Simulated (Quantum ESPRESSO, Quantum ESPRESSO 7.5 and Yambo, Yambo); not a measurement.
# Quasiparticle gap of Sb (buckled honeycomb monolayer) in Yambo

Aim: the G0W0 gap of Sb (buckled honeycomb monolayer) on PBE, step by step.

Program: Quantum ESPRESSO 7.5 and Yambo 5.3.0. Level of theory: PBE and many-body steps on it, plane waves. Results are calculated unless marked as measured.

**Experimental background.**

- Gap 2.21 eV: optical gap from PL emission peak; photoluminescence, 355 nm excitation; monolayer (antimonene on antimony oxide after hydrogen reduction) (“Ultrathin high-κ antimony oxide single crystals”, 2020, pmc:7237679).

### 1. The starting structure

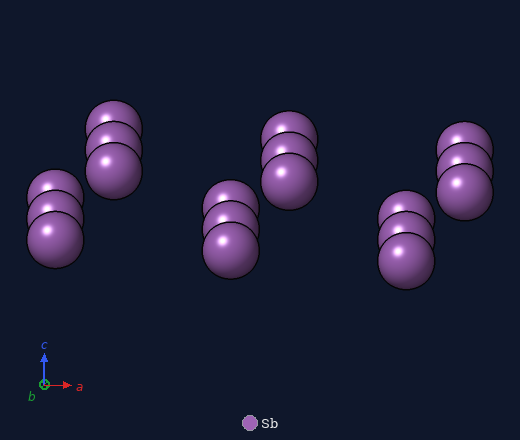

Start, viewed nearly edge on; antimony purple. 3×3×1 cells are drawn.

The cell holds 2 atoms: 2 Sb. Its edges and angles: a = 4.136 Å, b = 4.136 Å, c = 14.000 Å, α = 90.0°, β = 90.0°, γ = 120.0°. Vacuum lies along c.

The structure was relaxed with PBE. The runs that relaxed it are not among those shown. Spin-orbit coupling is left out unless a step names it.

### 2. Ground state

This step: Quantum ESPRESSO 7.5; DFT, PBE, plane waves, norm-conserving pseudopotentials.

The ground-state density comes first.

Input file pw.in:

```
&control
  calculation = 'scf'
  prefix = 'x'
  outdir = 'o'
  pseudo_dir = 'pseudo'
/
&system
  ibrav = 0
  nat = 2
  ntyp = 1
  ecutwfc = 88.0
  nbnd = 28
  force_symmorphic = .true.
/
&electrons
  conv_thr = 1e-10
  electron_maxstep = 80
  mixing_beta = 0.5
/
ATOMIC_SPECIES
  Sb 121.76 Sb.upf
CELL_PARAMETERS angstrom
  4.1361780822 -0.0000000001 0.0000000000
  -2.0680890411 3.5820352938 0.0000000000
  0.0000000000 0.0000000000 14.0000000000
ATOMIC_POSITIONS crystal
  Sb 0.3333333333 0.6666666667 0.4417690704
  Sb 0.6666666667 0.3333333333 0.5582309296
K_POINTS automatic
  9 9 1 0 0 0
```

Started as:

```console
OMP_NUM_THREADS=1 mpirun -n 8 pw.x -nk 8 -in pw.in > pw.out
```

The program printed:

```text
Program PWSCF v.7.5 starts

     This program is part of the open-source Quantum ESPRESSO suite
     for quantum simulation of materials; please cite
         "P. Giannozzi et al., J. Phys.:Condens. Matter 21 395502 (2009);
         "P. Giannozzi et al., J. Phys.:Condens. Matter 29 465901 (2017);
         "P. Giannozzi et al., J. Chem. Phys. 152 154105 (2020);
     in publications or presentations arising from this work. More details at
     Message from routine setup:
     using ibrav=0 with symmetry is DISCOURAGED, use correct ibrav instead

     G-vector sticks info

     bravais-lattice index     =            0
     lattice parameter (alat)  =       7.8162  a.u.
     unit-cell volume          =    1399.7605 (a.u.)^3
     number of atoms/cell      =            2
     number of atomic types    =            1
     number of electrons       =        46.00
     number of Kohn-Sham states=           28
     kinetic-energy cutoff     =      88.0000  Ry
     charge density cutoff     =     352.0000  Ry
     scf convergence threshold =      1.0E-10
     mixing beta               =       0.5000
     number of iterations used =            8  plain     mixing
     Exchange-correlation= PBE
                           (   1   4   3   4   0   0   0)

     celldm(1)=   7.816244  celldm(2)=   0.000000  celldm(3)=   0.000000
     celldm(4)=   0.000000  celldm(5)=   0.000000  celldm(6)=   0.000000

     crystal axes: (cart. coord. in units of alat)
               a(1) = (   1.000000  -0.000000   0.000000 )
               a(2) = (  -0.500000   0.866025   0.000000 )
               a(3) = (   0.000000   0.000000   3.384767 )

     reciprocal axes: (cart. coord. in units 2 pi/alat)
               b(1) = (  1.000000  0.577350 -0.000000 )
               b(2) = (  0.000000  1.154701 -0.000000 )
               b(3) = ( -0.000000 -0.000000  0.295441 )
     Pseudo is Norm-conserving + core correction, Zval = 23.0
     Generated using ONCVPSP code by D. R. Hamann
     Using radial grid of 1434 points,  6 beta functions with:
     Sb               23.00   121.76000     Sb( 1.00)

     12 Sym. Ops., with inversion, found

   Cartesian axes

     site n.     atom                  positions (alat units)
         1        Sb     tau(   1) = (  -0.0000000   0.5773503   1.4952855  )
         2        Sb     tau(   2) = (   0.5000000   0.2886751   1.8894818  )

     number of k points=    12
                       cart. coord. in units 2pi/alat
        k(    1) = (   0.0000000   0.0000000   0.0000000), wk =   0.0246914
        k(    2) = (   0.0000000   0.1283001   0.0000000), wk =   0.1481481
        k(    3) = (   0.0000000   0.2566001   0.0000000), wk =   0.1481481
        k(    4) = (   0.0000000   0.3849002   0.0000000), wk =   0.1481481
        k(    5) = (   0.0000000   0.5132002   0.0000000), wk =   0.1481481
        k(    6) = (   0.1111111   0.1924501   0.0000000), wk =   0.1481481
        k(    7) = (   0.1111111   0.3207501   0.0000000), wk =   0.2962963
        k(    8) = (   0.1111111   0.4490502   0.0000000), wk =   0.2962963
        k(    9) = (   0.1111111   0.5773503   0.0000000), wk =   0.1481481
        k(   10) = (   0.2222222   0.3849002   0.0000000), wk =   0.1481481
        k(   11) = (   0.2222222   0.5132002   0.0000000), wk =   0.2962963
        k(   12) = (   0.3333333   0.5773503   0.0000000), wk =   0.0493827

     Dense  grid:   156151 G-vectors     FFT dimensions: (  48,  48, 160)

     Initial potential from superposition of free atoms

     starting charge      45.9989, renormalised to      46.0000
     Starting wfcs are   26 randomized atomic wfcs +    2 random wfcs

     per-process dynamical memory:   101.7 Mb

     Self-consistent Calculation

     iteration #  1     ecut=    88.00 Ry     beta= 0.50

     Threshold (ethr) on eigenvalues was too large:
     Diagonalizing with lowered threshold

     total energy              =   -1011.82017507 Ry
     estimated scf accuracy    <       0.01740132 Ry

     iteration #  2     ecut=    88.00 Ry     beta= 0.50

     total energy              =   -1011.82048792 Ry
     estimated scf accuracy    <       0.00310981 Ry

     iteration #  3     ecut=    88.00 Ry     beta= 0.50

     total energy              =   -1011.82065142 Ry
     estimated scf accuracy    <       0.00008639 Ry

     iteration #  4     ecut=    88.00 Ry     beta= 0.50

     total energy              =   -1011.82065777 Ry
     estimated scf accuracy    <       0.00000967 Ry

     iteration #  5     ecut=    88.00 Ry     beta= 0.50

     total energy              =   -1011.82065905 Ry
     estimated scf accuracy    <       0.00000034 Ry

     iteration #  6     ecut=    88.00 Ry     beta= 0.50

     total energy              =   -1011.82065913 Ry
     estimated scf accuracy    <       0.00000003 Ry

     iteration #  7     ecut=    88.00 Ry     beta= 0.50

     total energy              =   -1011.82065913 Ry
     estimated scf accuracy    <          2.7E-09 Ry

     iteration #  8     ecut=    88.00 Ry     beta= 0.50

     total energy              =   -1011.82065913 Ry
     estimated scf accuracy    <          1.2E-10 Ry

     iteration #  9     ecut=    88.00 Ry     beta= 0.50

     End of self-consistent calculation

          k = 0.0000 0.0000 0.0000 ( 19537 PWs)   bands (ev):

  -143.8395-143.8388 -96.8107 -96.8107 -96.8067 -96.8067 -96.7646 -96.7609
   -28.6680 -28.6680 -28.5978 -28.5978 -28.5536 -28.4933 -28.4933 -28.4585
   -28.4155 -28.4155 -11.3212  -6.3925  -0.6609  -0.1418  -0.1418   1.4246
     2.6552   2.6552   4.3125   4.4133

          k = 0.0000 0.1283 0.0000 ( 19530 PWs)   bands (ev):

  -143.8395-143.8388 -96.8107 -96.8106 -96.8068 -96.8067 -96.7645 -96.7610
   -28.6671 -28.6618 -28.5970 -28.5940 -28.5522 -28.4959 -28.4934 -28.4602
   -28.4224 -28.4159 -11.1919  -6.3966  -1.2029  -0.6130  -0.4180   1.9387
     2.6975   2.9197   4.4573   4.5865

          k = 0.0000 0.2566 0.0000 ( 19540 PWs)   bands (ev):

  -143.8394-143.8389 -96.8108 -96.8104 -96.8071 -96.8066 -96.7641 -96.7613
   -28.6651 -28.6448 -28.5947 -28.5833 -28.5471 -28.5037 -28.4947 -28.4657
   -28.4409 -28.4169 -10.8125  -6.5170  -2.4632  -0.9422  -0.5888   1.3665
     3.3059   3.3613   4.7972   4.9724

          k = 0.0000 0.3849 0.0000 ( 19518 PWs)   bands (ev):

     [... further k-points ...]

     highest occupied, lowest unoccupied level (ev):    -0.1418    1.1990

!    total energy              =   -1011.82065913 Ry
     estimated scf accuracy    <          6.3E-12 Ry

     The total energy is the sum of the following terms:
     one-electron contribution =   -2032.75721201 Ry
     hartree contribution      =     984.57563457 Ry
     xc contribution           =    -138.56970170 Ry
     ewald contribution        =     174.93062001 Ry

     convergence has been achieved in   9 iterations

     XML data file, charge density, pseudopotentials, collected wavefunctions

=------------------------------------------------------------------------------=
   JOB DONE.
=------------------------------------------------------------------------------=
```

Run time: 14 s. Hardware: 8 MPI ranks of Intel Xeon 6975P-C (Granite Rapids), shared host; peak memory 1.3 GiB; 1.8 min of CPU time.

Numbers from this step:

- total energy: -13766.5214 eV
- gap: 1.341 eV
- k of the valence top: 0, 0, 0
- k of the conduction bottom: 0, 0.3333, 0
- least direct gap: 1.566 eV

The gap is indirect, with the least direct gap 0.23 eV higher.

### 3. Bands along the symmetry lines

Levels along a band path, at the cheap level, show where the edges lie and whether the meshes to come will hold them.

Input file pw.in:

```
&control
  calculation = 'bands'
  prefix = 'x'
  outdir = 'o'
  pseudo_dir = 'pseudo'
/
&system
  ibrav = 0
  nat = 2
  ntyp = 1
  ecutwfc = 88.0
  nbnd = 29
  force_symmorphic = .true.
/
&electrons
  conv_thr = 1e-9
  electron_maxstep = 80
  diago_full_acc = .true.
  diago_thr_init = 5e-6
/
ATOMIC_SPECIES
  Sb 121.76 Sb.upf
CELL_PARAMETERS angstrom
  4.1361780822 -0.0000000001 0.0000000000
  -2.0680890411 3.5820352938 0.0000000000
  0.0000000000 0.0000000000 14.0000000000
ATOMIC_POSITIONS crystal
  Sb 0.3333333333 0.6666666667 0.4417690704
  Sb 0.6666666667 0.3333333333 0.5582309296
K_POINTS crystal
  25
  0.00000000 0.00000000 0.00000000 1
  0.06250000 0.00000000 0.00000000 1
  0.12500000 0.00000000 0.00000000 1
  0.18750000 0.00000000 0.00000000 1
  0.25000000 0.00000000 0.00000000 1
  0.31250000 0.00000000 0.00000000 1
  0.37500000 0.00000000 0.00000000 1
  0.43750000 0.00000000 0.00000000 1
  0.50000000 0.00000000 0.00000000 1
  0.47916667 0.04166667 0.00000000 1
  0.45833333 0.08333333 0.00000000 1
  0.43750000 0.12500000 0.00000000 1
  0.41666666 0.16666666 0.00000000 1
  0.39583333 0.20833333 0.00000000 1
  0.37500000 0.25000000 0.00000000 1
  0.35416666 0.29166666 0.00000000 1
  0.33333333 0.33333333 0.00000000 1
  0.29166666 0.29166666 0.00000000 1
  0.25000000 0.25000000 0.00000000 1
  0.20833333 0.20833333 0.00000000 1
  0.16666666 0.16666666 0.00000000 1
  0.12500000 0.12500000 0.00000000 1
  0.08333333 0.08333333 0.00000000 1
  0.04166667 0.04166667 0.00000000 1
  0.00000000 0.00000000 0.00000000 1
```

The program printed:

```text
[banner, memory and clock lines left out]
Program PWSCF v.7.5 starts

     Atomic positions and unit cell read from directory:
     o/x.save/

     Message from routine setup:
     using ibrav=0 with symmetry is DISCOURAGED, use correct ibrav instead

     G-vector sticks info

     bravais-lattice index     =            0
     lattice parameter (alat)  =       7.8162  a.u.
     unit-cell volume          =    1399.7605 (a.u.)^3
     number of atoms/cell      =            2
     number of atomic types    =            1
     number of electrons       =        46.00
     number of Kohn-Sham states=           29
     kinetic-energy cutoff     =      88.0000  Ry
     charge density cutoff     =     352.0000  Ry
     Exchange-correlation= PBE
                           (   1   4   3   4   0   0   0)

     celldm(1)=   7.816244  celldm(2)=   0.000000  celldm(3)=   0.000000
     celldm(4)=   0.000000  celldm(5)=   0.000000  celldm(6)=   0.000000

     crystal axes: (cart. coord. in units of alat)
               a(1) = (   1.000000  -0.000000   0.000000 )
               a(2) = (  -0.500000   0.866025   0.000000 )
               a(3) = (   0.000000   0.000000   3.384767 )

     reciprocal axes: (cart. coord. in units 2 pi/alat)
               b(1) = (  1.000000  0.577350 -0.000000 )
               b(2) = (  0.000000  1.154701 -0.000000 )
               b(3) = ( -0.000000 -0.000000  0.295441 )
     Pseudo is Norm-conserving + core correction, Zval = 23.0
     Generated using ONCVPSP code by D. R. Hamann
     Using radial grid of 1434 points,  6 beta functions with:
     Sb               23.00   121.76000     Sb( 1.00)

     12 Sym. Ops., with inversion, found

   Cartesian axes

     site n.     atom                  positions (alat units)
         1        Sb     tau(   1) = (  -0.0000000   0.5773503   1.4952855  )
         2        Sb     tau(   2) = (   0.5000000   0.2886751   1.8894818  )

     number of k points=    25
                       cart. coord. in units 2pi/alat
        k(    1) = (   0.0000000   0.0000000   0.0000000), wk =   0.0800000
        k(    2) = (   0.0625000   0.0360844   0.0000000), wk =   0.0800000
        k(    3) = (   0.1250000   0.0721688   0.0000000), wk =   0.0800000
[...]
[... 13 further rows ...]
        k(   24) = (   0.0416667   0.0721688   0.0000000), wk =   0.0800000
        k(   25) = (   0.0000000   0.0000000   0.0000000), wk =   0.0800000

     Dense  grid:   156151 G-vectors     FFT dimensions: (  48,  48, 160)

     The potential is recalculated from file :
     o/x.save/charge-density

     Starting wfcs are   26 randomized atomic wfcs +    3 random wfcs

     Band Structure Calculation

     End of band structure calculation

          k = 0.0000 0.0000 0.0000 ( 19537 PWs)   bands (ev):

  -143.8395-143.8387 -96.8106 -96.8106 -96.8067 -96.8067 -96.7645 -96.7609
   -28.6680 -28.6680 -28.5978 -28.5978 -28.5536 -28.4932 -28.4932 -28.4585
   -28.4154 -28.4154 -11.3212  -6.3924  -0.6609  -0.1418  -0.1418   1.4247
     2.6552   2.6552   4.3125   4.4133   6.2864

          k = 0.0625 0.0361 0.0000 ( 19531 PWs)   bands (ev):

  -143.8394-143.8388 -96.8107 -96.8106 -96.8067 -96.8067 -96.7645 -96.7610
   -28.6677 -28.6660 -28.5975 -28.5966 -28.5532 -28.4941 -28.4933 -28.4590
[...]
2.5639   2.7508   4.3617   4.4688   6.3546

          k = 0.1250 0.0722 0.0000 ( 19528 PWs)   bands (ev):

  -143.8394-143.8388 -96.8107 -96.8105 -96.8068 -96.8066 -96.7644 -96.7610
[...]
2.8087   2.9742   4.4917   4.6304   6.3040

[...]
k = 0.0417 0.0722 0.0000 ( 19531 PWs)   bands (ev):

  -143.8394-143.8388 -96.8107 -96.8106 -96.8067 -96.8067 -96.7645 -96.7610
[...]
2.5077   2.8068   4.3774   4.4871   6.3647

          k = 0.0000 0.0000 0.0000 ( 19537 PWs)   bands (ev):

  -143.8395-143.8387 -96.8106 -96.8106 -96.8067 -96.8067 -96.7645 -96.7609
   -28.6680 -28.6680 -28.5978 -28.5978 -28.5536 -28.4932 -28.4932 -28.4585
   -28.4154 -28.4154 -11.3212  -6.3924  -0.6609  -0.1418  -0.1418   1.4247
     2.6552   2.6552   4.3125   4.4133   6.2864

     XML data file, pseudopotentials, collected wavefunctions
```

The job ended after 7.3 s (8 MPI ranks; peak memory 1.2 GiB; 57 s of CPU time).

This step gave:

- gap: 1.324 eV
- k of the valence top: 0, 0, 0
- k of the conduction bottom: 0.3125, 0, 0
- least direct gap: 1.566 eV

The gap is 1.324 eV, −0.017 eV from the run before at this level.

Electronic bands along the path, in eV, zero at the top of the highest filled band:

| point | band 20 | band 21 | band 22 | band 23 | band 24 | band 25 | band 26 | band 27 |
| --- | --- | --- | --- | --- | --- | --- | --- | --- |
| Γ | -6.25 | -0.52 | 0.00 | 0.00 | 1.57 | 2.80 | 2.80 | 4.45 |
| M | -7.73 | -2.87 | -1.52 | -1.40 | 1.67 | 2.52 | 3.58 | 5.16 |
| K | -8.42 | -3.43 | -1.74 | -1.74 | 1.59 | 3.63 | 3.63 | 6.67 |
| Γ | -6.25 | -0.52 | 0.00 | 0.00 | 1.57 | 2.80 | 2.80 | 4.45 |

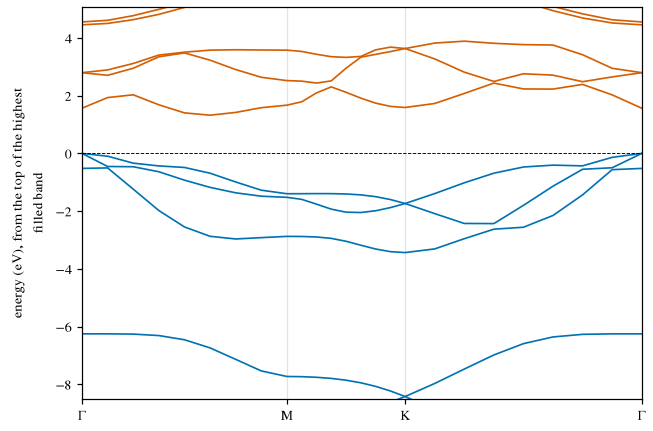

Electronic bands along the path; lines of filled and empty bands in two colours.

### 4. Empty states on the mesh, 6×6×1 mesh, 120 bands

The sums over transitions need many empty states on a uniform mesh; this step solves for them.

Input file pw.in:

```
&control
  calculation = 'nscf'
  prefix = 'x'
  outdir = 'o'
  pseudo_dir = 'pseudo'
/
&system
  ibrav = 0
  nat = 2
  ntyp = 1
  ecutwfc = 88.0
  nbnd = 120
  force_symmorphic = .true.
/
&electrons
  conv_thr = 1e-9
  electron_maxstep = 80
  diago_full_acc = .true.
  diago_thr_init = 5e-6
/
ATOMIC_SPECIES
  Sb 121.76 Sb.upf
CELL_PARAMETERS angstrom
  4.1361780822 -0.0000000001 0.0000000000
  -2.0680890411 3.5820352938 0.0000000000
  0.0000000000 0.0000000000 14.0000000000
ATOMIC_POSITIONS crystal
  Sb 0.3333333333 0.6666666667 0.4417690704
  Sb 0.6666666667 0.3333333333 0.5582309296
K_POINTS automatic
  6 6 1 0 0 0
```

Started as:

```console
OMP_NUM_THREADS=1 mpirun -n 8 pw.x -nk 4 -in pw.in > pw.out
```

The program printed:

```text
[banner, memory and clock lines left out]
Program PWSCF v.7.5 starts

     Atomic positions and unit cell read from directory:
     o/x.save/

     Message from routine setup:
     using ibrav=0 with symmetry is DISCOURAGED, use correct ibrav instead

     bravais-lattice index     =            0
     lattice parameter (alat)  =       7.8162  a.u.
     unit-cell volume          =    1399.7605 (a.u.)^3
     number of atoms/cell      =            2
     number of atomic types    =            1
     number of electrons       =        46.00
     number of Kohn-Sham states=          120
     kinetic-energy cutoff     =      88.0000  Ry
     charge density cutoff     =     352.0000  Ry
     Exchange-correlation= PBE
                           (   1   4   3   4   0   0   0)

     celldm(1)=   7.816244  celldm(2)=   0.000000  celldm(3)=   0.000000
     celldm(4)=   0.000000  celldm(5)=   0.000000  celldm(6)=   0.000000

     crystal axes: (cart. coord. in units of alat)
               a(1) = (   1.000000  -0.000000   0.000000 )
               a(2) = (  -0.500000   0.866025   0.000000 )
               a(3) = (   0.000000   0.000000   3.384767 )

     reciprocal axes: (cart. coord. in units 2 pi/alat)
               b(1) = (  1.000000  0.577350 -0.000000 )
               b(2) = (  0.000000  1.154701 -0.000000 )
               b(3) = ( -0.000000 -0.000000  0.295441 )
     Pseudo is Norm-conserving + core correction, Zval = 23.0
     Generated using ONCVPSP code by D. R. Hamann
     Using radial grid of 1434 points,  6 beta functions with:
     Sb               23.00   121.76000     Sb( 1.00)

     12 Sym. Ops., with inversion, found

   Cartesian axes

     site n.     atom                  positions (alat units)
         1        Sb     tau(   1) = (  -0.0000000   0.5773503   1.4952855  )
         2        Sb     tau(   2) = (   0.5000000   0.2886751   1.8894818  )

     number of k points=     7
                       cart. coord. in units 2pi/alat
        k(    1) = (   0.0000000   0.0000000   0.0000000), wk =   0.0555556
        k(    2) = (   0.0000000   0.1924501   0.0000000), wk =   0.3333333
        k(    3) = (   0.0000000   0.3849002   0.0000000), wk =   0.3333333
        k(    4) = (  -0.0000000  -0.5773503   0.0000000), wk =   0.1666667
        k(    5) = (   0.1666667   0.2886751   0.0000000), wk =   0.3333333
        k(    6) = (   0.1666667   0.4811252   0.0000000), wk =   0.6666667
        k(    7) = (   0.3333333   0.5773503   0.0000000), wk =   0.1111111

     Dense  grid:   156151 G-vectors     FFT dimensions: (  48,  48, 160)

     The potential is recalculated from file :
     o/x.save/charge-density

     Starting wfcs are   26 randomized atomic wfcs +   94 random wfcs

     Band Structure Calculation

     End of band structure calculation

          k = 0.0000 0.0000 0.0000 ( 19537 PWs)   bands (ev):

  -143.8395-143.8387 -96.8106 -96.8106 -96.8067 -96.8067 -96.7645 -96.7609
   -28.6680 -28.6680 -28.5978 -28.5978 -28.5536 -28.4933 -28.4933 -28.4585
   -28.4154 -28.4154 -11.3212  -6.3924  -0.6609  -0.1418  -0.1418   1.4247
     2.6552   2.6552   4.3125   4.4133   6.2864   7.1742   7.5660   8.0423
[...]
[... 3 further rows ...]
[...]
k = 0.0000 0.1925 0.0000 ( 19550 PWs)   bands (ev):

  -143.8394-143.8388 -96.8107 -96.8105 -96.8069 -96.8066 -96.7643 -96.7611
[...]
[... 3 further rows ...]
[...]
k = 0.0000 0.3849 0.0000 ( 19518 PWs)   bands (ev):

  -143.8393-143.8389 -96.8109 -96.8100 -96.8075 -96.8065 -96.7637 -96.7616
[...]
[... 3 further rows ...]
    31.2304  31.6224  31.6793  31.8460  32.3269  32.6627  32.7705  32.8115
    33.3553  33.6749  33.9115  34.2591  34.3915  34.8215  35.1940  35.4289

          k =-0.0000-0.5774 0.0000 ( 19516 PWs)   bands (ev):

     [... further k-points ...]

     highest occupied, lowest unoccupied level (ev):    -0.1418    1.1990

     XML data file, pseudopotentials, collected wavefunctions
```

Run time: 12 s. Hardware: 8 MPI ranks; peak memory 1.3 GiB; 95 s of CPU time.

This step gave:

```
gap                                                           : 1.341 eV
k of the valence top                                          : 0, 0, 0
k of the conduction bottom                                    : 0, 0.3333, 0
least direct gap                                              : 1.566 eV
k points computed                                             : 7
lowest point of the top converged band, above the valence top : 34.24 eV
```

On this mesh the gap is 1.341 eV.

[end of part 1 of 2]

[Paths, hosts, dates, memory and timing lines, banners, echoed tables and standing remarks are left out of the program output.]

[Logs are printed without paths, hosts, clocks, repeated set-up lines and the standing remarks that a program may print on its own settings, such as how far it seeks lower states.]

[Runs of the session that timed out or met a known fault of the program may be left out.]

[Hosts, paths, dates, database ids (printed as entryN), source tags and the programs' standing remarks are cut or masked in the printed files.]
